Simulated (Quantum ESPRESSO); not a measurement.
## Ta₂C: geometry relaxation (part 2 of 2)

Continued. System: Ta₂C (P-1, 3 atoms in the cell). Method: Kohn-Sham DFT of a periodic cell, PBEsol, GBRV 1.5 PBEsol, no spin polarisation (Quantum ESPRESSO 7.5); cutoff 761.92 eV, 8×8×5 k-mesh, fermi-dirac of 0.05 eV. The structure derives from an entry of the Crystallography Open Database.

Geometry of the input (Å; fractional positions):
```
3.1059  -0.0155  0.0000
-1.5664  2.6976  0.0000
0.0000  0.0000  4.9464
Ta 0.6667  0.3333  0.7480
Ta 0.3333  0.6667  0.2520
C  0.0000  0.0000  0.0000
```

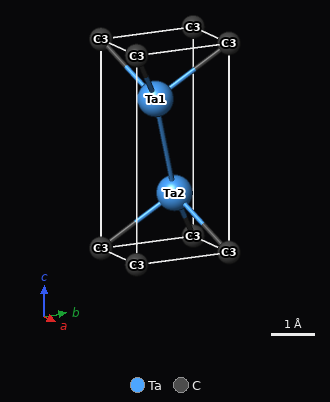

Fig. 1: The geometry at step 1 of the log (ball-and-stick view of the cell of the calculation, seen slightly off an axis; atoms are numbered from 1 in the order of the input).

What the program printed, continued:
```
     iteration #  6     ecut=    56.00 Ry     beta= 0.50
     Davidson diagonalization with overlap
     ethr =  5.38E-12,  avg # of iterations =  2.2

     negative rho (up, down):  2.007E-01 0.000E+00

     End of self-consistent calculation

     Number of k-points >= 100: set verbosity='high' to print the bands.

     the Fermi energy is    18.3016 ev

!    total energy              =    -295.12753922 Ry
     estimated scf accuracy    <          8.4E-11 Ry
     smearing contrib. (-TS)   =      -0.00055042 Ry
     internal energy E=F+TS    =    -295.12698880 Ry

     The total energy is F=E-TS. E is the sum of the following terms:
     one-electron contribution =     -29.28240319 Ry
     hartree contribution      =      30.48338494 Ry
     xc contribution           =     -87.68620506 Ry
     ewald contribution        =    -208.64176550 Ry

     convergence has been achieved in   6 iterations

     negative rho (up, down):  2.007E-01 0.000E+00

     Forces acting on atoms (cartesian axes, Ry/au):

     atom    1 type  1   force =     0.00002063    0.00001739   -0.00131124
     atom    2 type  1   force =    -0.00002063   -0.00001739    0.00131124
     atom    3 type  2   force =     0.00000000    0.00000000    0.00000000

     Total force =     0.001855     Total SCF correction =     0.000052

     Computing stress (Cartesian axis) and pressure

     negative rho (up, down):  2.007E-01 0.000E+00
          total   stress  (Ry/bohr**3)                   (kbar)     P=      -30.75
  -0.00019033   0.00011611  -0.00003163          -28.00       17.08       -4.65
   0.00011611  -0.00018822  -0.00000014           17.08      -27.69       -0.02
  -0.00003163  -0.00000014  -0.00024848           -4.65       -0.02      -36.55

     Energy error            =      1.4E-05 Ry
     Gradient error          =      1.3E-03 Ry/Bohr

     number of scf cycles    =   2
     number of bfgs steps    =   1

     energy             old  =    -295.1275252568 Ry
     energy             new  =    -295.1275392206 Ry

     CASE: energy            _new < energy            _old

     new trust radius        =       0.0022520264 bohr
     new conv_thr            =            8.4E-12 Ry

ATOMIC_POSITIONS (angstrom)
Ta               1.5485117653        0.8888592789        3.6970046492
Ta              -0.0090107068        1.7931642727        1.2493953508
C                0.0000000000        0.0000000000        0.0000000000

     NEW-OLD atomic charge density approx. for the potential

     negative rho (up, down):  2.007E-01 0.000E+00

     Self-consistent Calculation

     iteration #  1     ecut=    56.00 Ry     beta= 0.50
     Davidson diagonalization with overlap
     ethr =  1.00E-06,  avg # of iterations =  2.0

     Threshold (ethr) on eigenvalues was too large:
     Diagonalizing with lowered threshold

     Davidson diagonalization with overlap
     ethr =  7.37E-09,  avg # of iterations =  2.0

     negative rho (up, down):  2.007E-01 0.000E+00

     total energy              =    -295.12754111 Ry
     estimated scf accuracy    <       0.00000244 Ry

     iteration #  2     ecut=    56.00 Ry     beta= 0.50
     Davidson diagonalization with overlap
     ethr =  8.15E-09,  avg # of iterations =  2.3

     negative rho (up, down):  2.007E-01 0.000E+00

     total energy              =    -295.12754176 Ry
     estimated scf accuracy    <       0.00000230 Ry

     iteration #  3     ecut=    56.00 Ry     beta= 0.50
     Davidson diagonalization with overlap
     ethr =  7.67E-09,  avg # of iterations =  2.0

     negative rho (up, down):  2.007E-01 0.000E+00

     total energy              =    -295.12754213 Ry
     estimated scf accuracy    <       0.00000002 Ry

     iteration #  4     ecut=    56.00 Ry     beta= 0.50
     Davidson diagonalization with overlap
     ethr =  5.26E-11,  avg # of iterations =  2.7

     negative rho (up, down):  2.007E-01 0.000E+00

     total energy              =    -295.12754214 Ry
     estimated scf accuracy    <          4.6E-09 Ry

     iteration #  5     ecut=    56.00 Ry     beta= 0.50
     Davidson diagonalization with overlap
     ethr =  1.52E-11,  avg # of iterations =  2.3

     negative rho (up, down):  2.007E-01 0.000E+00

     total energy              =    -295.12754214 Ry
     estimated scf accuracy    <          8.1E-10 Ry

     iteration #  6     ecut=    56.00 Ry     beta= 0.50
     Davidson diagonalization with overlap
     ethr =  2.69E-12,  avg # of iterations =  2.1

     negative rho (up, down):  2.007E-01 0.000E+00

     total energy              =    -295.12754214 Ry
     estimated scf accuracy    <          4.1E-11 Ry

     iteration #  7     ecut=    56.00 Ry     beta= 0.50
     Davidson diagonalization with overlap
     ethr =  1.36E-13,  avg # of iterations =  1.4

     negative rho (up, down):  2.007E-01 0.000E+00

     End of self-consistent calculation

     Number of k-points >= 100: set verbosity='high' to print the bands.

     the Fermi energy is    18.3013 ev

!    total energy              =    -295.12754214 Ry
     estimated scf accuracy    <          4.1E-12 Ry
     smearing contrib. (-TS)   =      -0.00055079 Ry
     internal energy E=F+TS    =    -295.12699135 Ry

     The total energy is F=E-TS. E is the sum of the following terms:
     one-electron contribution =     -29.22055505 Ry
     hartree contribution      =      30.45322784 Ry
     xc contribution           =     -87.68510307 Ry
     ewald contribution        =    -208.67456106 Ry

     convergence has been achieved in   7 iterations

     negative rho (up, down):  2.007E-01 0.000E+00

     Forces acting on atoms (cartesian axes, Ry/au):

     atom    1 type  1   force =     0.00000003    0.00001088    0.00000706
     atom    2 type  1   force =    -0.00000003   -0.00001088   -0.00000706
     atom    3 type  2   force =     0.00000000    0.00000000    0.00000000

     Total force =     0.000018     Total SCF correction =     0.000012
     SCF correction compared to forces is large: reduce conv_thr to get better values

     Computing stress (Cartesian axis) and pressure

     negative rho (up, down):  2.007E-01 0.000E+00
          total   stress  (Ry/bohr**3)                   (kbar)     P=      -31.57
  -0.00019537   0.00011607  -0.00003142          -28.74       17.07       -4.62
   0.00011607  -0.00019330  -0.00000006           17.07      -28.44       -0.01
  -0.00003142  -0.00000006  -0.00025516           -4.62       -0.01      -37.54

     Energy error            =      2.9E-06 Ry
     Gradient error          =      1.1E-05 Ry/Bohr

     bfgs converged in   3 scf cycles and   2 bfgs steps
     (criteria: energy <  1.0E-05 Ry, force <  4.0E-04 Ry/Bohr)

     End of BFGS Geometry Optimization

     Final energy             =    -295.1275421381 Ry

     File ./tmp/pwscf.bfgs deleted, as requested
Begin final coordinates

ATOMIC_POSITIONS (angstrom)
Ta               1.5485117653        0.8888592789        3.6970046492
Ta              -0.0090107068        1.7931642727        1.2493953508
C                0.0000000000        0.0000000000        0.0000000000
End final coordinates

=------------------------------------------------------------------------------=
   JOB DONE.
=------------------------------------------------------------------------------=
```

Trajectory as extended XYZ (Å, eV, eV/Å), 3 frames, from step=0 to step=2:
```
3
Lattice="3.1059 -0.0155 0.0000 -1.5664 2.6976 0.0000 0.0000 0.0000 4.9464" Properties=species:S:1:pos:R:3:forces:R:3 step=0 energy=-4015.41454
Ta    1.5485    0.8888    3.6999    0.0013   0.0006  -0.0807
Ta   -0.0090    1.7932    1.2465   -0.0013  -0.0006   0.0807
C     0.0000    0.0000    0.0000    0.0000   0.0000   0.0000
3
Lattice="3.1059 -0.0155 0.0000 -1.5664 2.6976 0.0000 0.0000 0.0000 4.9464" Properties=species:S:1:pos:R:3:forces:R:3 step=1 energy=-4015.41473
Ta    1.5485    0.8888    3.6982    0.0005   0.0004  -0.0337
Ta   -0.0090    1.7932    1.2482   -0.0005  -0.0004   0.0337
C     0.0000    0.0000    0.0000    0.0000   0.0000   0.0000
3
Lattice="3.1059 -0.0155 0.0000 -1.5664 2.6976 0.0000 0.0000 0.0000 4.9464" Properties=species:S:1:pos:R:3:forces:R:3 step=2 energy=-4015.41477
Ta    1.5485    0.8889    3.6970    0.0000   0.0003   0.0002
Ta   -0.0090    1.7932    1.2494    0.0000  -0.0003  -0.0002
C     0.0000    0.0000    0.0000    0.0000   0.0000   0.0000
```

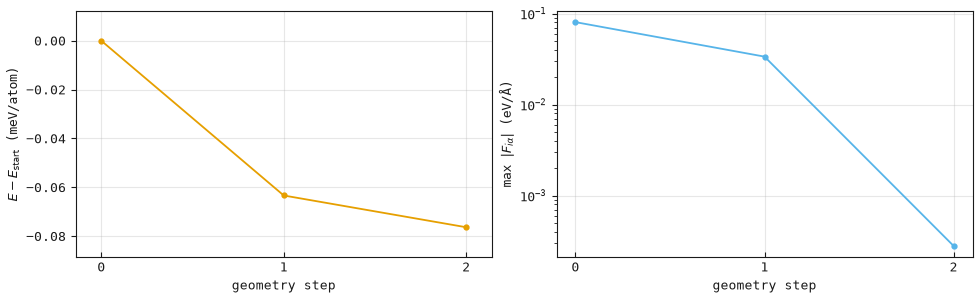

Fig. 2: Progress of the relaxation, step by step (steps are counted from 0). After 2 geometry steps the energy has fallen by 0.1 meV per atom. The largest force component goes from 0.081 to 0.00028 eV/Å. No atom moves by more than 0.005 Å. The cell doesn't change. Among the contacts that change: Ta1–Ta2 3.034 → 3.030 Å. The space group stays P-1 (No. 2). (Atoms are counted from 1 in the order of the input.)

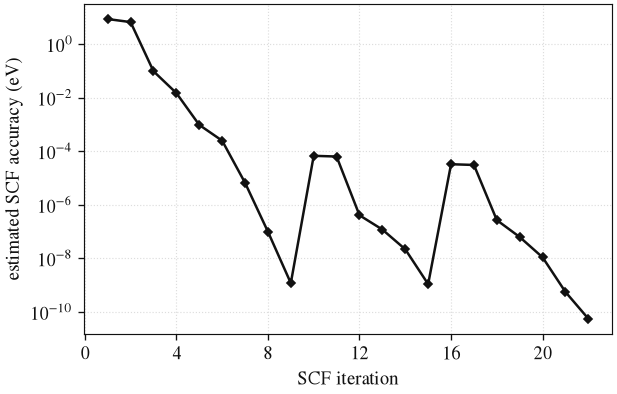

Fig. 3: Convergence of the self-consistent field: estimated SCF accuracy against the iteration. The field takes 22 iterations in all.

Summary:

```json
{"quantity": "outcome", "value": "converged"}
{"quantity": "space group (tolerance 0.01 Å)", "value": "P-1 (2)"}
{"quantity": "electrons treated", "value": "30"}
{"quantity": "free energy", "value": "−4015.4148 eV"}
{"quantity": "Fermi energy", "value": "18.301 eV"}
{"quantity": "gap on the k-point mesh", "value": "none (metallic)"}
{"quantity": "pressure", "value": "−3.16 GPa"}
{"quantity": "final volume", "value": "41.32 Å³"}
{"quantity": "largest force (length of the vector) at the end", "value": "under 0.001 eV/Å"}
{"quantity": "final cell", "value": "a = 3.106 Å, b = 3.119 Å, c = 4.946 Å, α = 90.00°, β = 90.00°, γ = 120.43°"}
{"quantity": "wall time", "value": "66 s (CPU time 2.2 min)"}
{"quantity": "peak memory", "value": "0.52 GiB"}
```

Notes:

Notes on the run: SCF correction compared to forces is large; negative rho. Spin–orbit coupling is left out, which matters for Ta.

Hardware: 2 MPI ranks of AMD EPYC 9R45 (Zen 5). The host was shared with other jobs.
